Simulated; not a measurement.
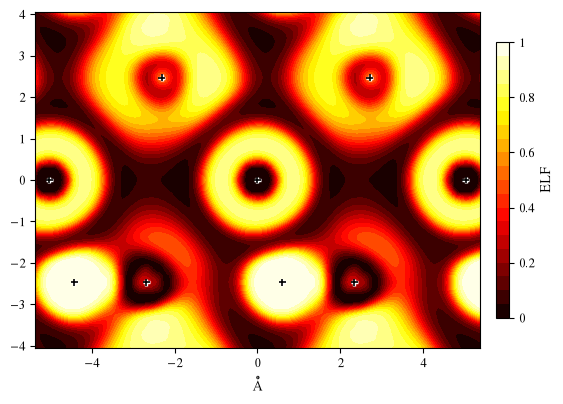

The ELF on a plane through atoms (crosses mark nuclei in the plane).

Level of theory: DFT PBE, scalar-relativistic, plane waves, PAW.

Candidates:
A. SrPd2, a = 8.09 Å, b = 8.09 Å, c = 8.09 Å, α = 90.00°, β = 90.00°, γ = 90.00°. Space group Fd-3m; changed on purpose from its base cell (volume × 1.06); computed pressure about −4 GPa in this cell.
B. BaAlSiH, a = 4.28 Å, b = 4.28 Å, c = 5.02 Å, α = 90.00°, β = 90.00°, γ = 120.00°. Space group P3m1; a structure from a database of computed crystals, not necessarily the ambient phase; changed on purpose from its base cell (volume × 0.94, shape and atoms relaxed); computed pressure about 3 GPa in this cell.

### Which candidate gave the map?

Candidate B: BaAlSiH on the (110) plane of the conventional cell, which holds Ba, Al, Si and H. Al–H (1.73 Å): the ELF climbs to about 1 towards the hydrogen. Ba–H (2.54 Å): the ELF climbs to about 1 towards the hydrogen.

Wall times: PBE single point (6 atoms), 16 s; PBE fixed-volume relaxation (4 atoms), 31 s. They ran on one thread of Arm Neoverse V1. Each time covers all that its run computed. The hosts were shared with other jobs. The program was a development build.
